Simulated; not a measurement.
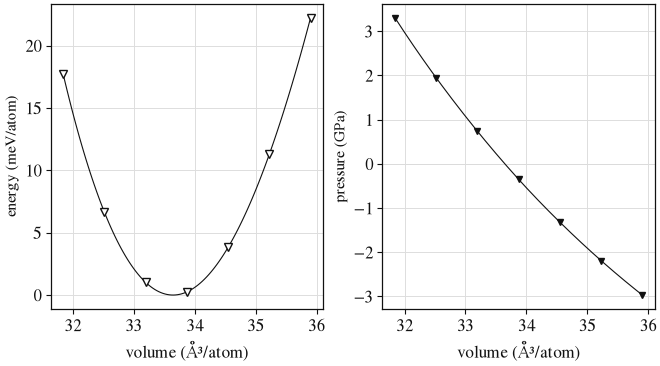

The picture above shows the energy and pressure against volume for Bi₂Te₃, space group R-3m (No. 166).

Cell as given: a = 10.476 Å, b = 10.476 Å, c = 10.476 Å, α = 24.17°, β = 24.17°, γ = 24.17°; 5 atoms.

How it was computed, with an electronic-structure code: plane-wave DFT, no spin polarisation; energies at scaled volumes of the given cell, shape and fractions fixed, counted from the fit's minimum, third-order Birch-Murnaghan fit. Level: PBE with D4.

```json
{"setting": "k mesh", "value": "7×7×7"}
{"setting": "occupations", "value": "Fermi–Dirac"}
{"setting": "smearing width", "value": "0.05 eV"}
{"setting": "potentials", "value": "built-in PAW"}
{"setting": "wave cutoff", "value": "420 eV"}
{"setting": "density cutoff", "value": "1680 eV"}
```

Tabulate the plotted points.

```tsv
volume (Å³/atom)	energy (meV/atom)	pressure (GPa)
31.84	17.73	3.31
32.52	6.66	1.95
33.19	1.02	0.74
33.87	0.25	-0.35
34.55	3.82	-1.32
35.23	11.29	-2.19
35.90	22.23	-2.97
```

Caveats: spin-orbit coupling left out, heavy elements; shape and atomic fractions are frozen while scaling, which makes layered, chain and framework solids too stiff.

Run time: the PBE+D4 equation of state behind this (5 atoms in its input) took 98 s of wall time on 2 threads of Arm Neoverse V1. The host was shared, so the time is rough. The program was a development build.
